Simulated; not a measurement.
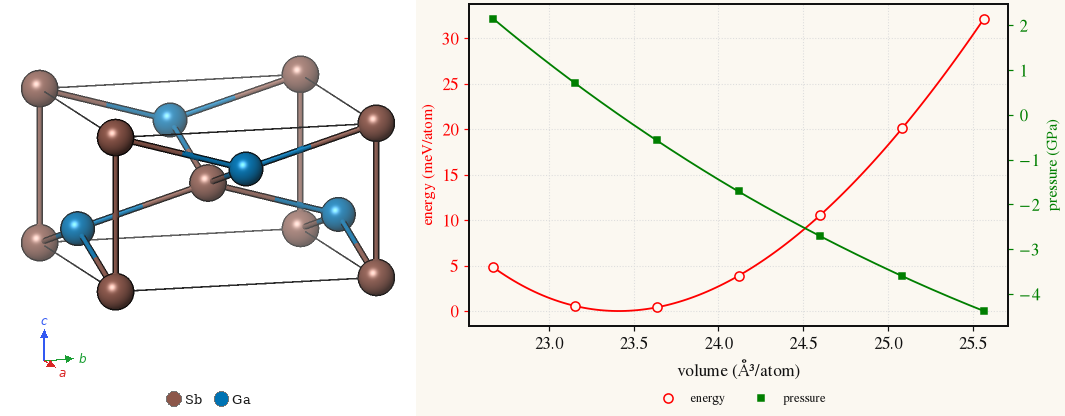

Computed with an electronic-structure code: plane-wave DFT, no spin polarisation; energies at scaled volumes of the given cell, shape and fractions fixed, counted from the fit's minimum, third-order Birch-Murnaghan fit. Level: PBE0.

k mesh 6×6×6; occupations Fermi–Dirac; smearing width 0.05 eV; potentials built-in PAW; wave cutoff 420 eV; density cutoff 1680 eV.

Cell as given: a = 4.206 Å, b = 4.206 Å, c = 4.206 Å, α = 98.22°, β = 98.22°, γ = 135.56°; 2 atoms.

**Figure.** Energy and pressure against volume for GaSb, space group I-4m2 (No. 119). The conventional cell is drawn beside the plot.

A third-order Birch–Murnaghan fit gives V0 = 23.41 Å³/atom, B0 = 61.8 GPa and B′ = 4.9. The energy is 4.80 meV/atom at volume 22.67 Å³/atom and 32.16 meV/atom at 25.57 Å³/atom; the lowest computed point is at volume 23.64 Å³/atom (0.40 meV/atom), and no other minimum shows. The pressure falls from 2.15 GPa at volume 22.67 Å³/atom to −4.38 GPa at 25.57 Å³/atom, and changes sign near 23.42 Å³/atom.

Limits of the calculation: shape and atomic fractions are frozen while scaling, which makes layered, chain and framework solids too stiff.

Timing: the PBE0 equation of state behind this (2 atoms in its input) needed 8.8 min of wall time on 2 threads of Intel Xeon Platinum 8259CL (Skylake/Cascade Lake). The host was shared, and the program was a development build.
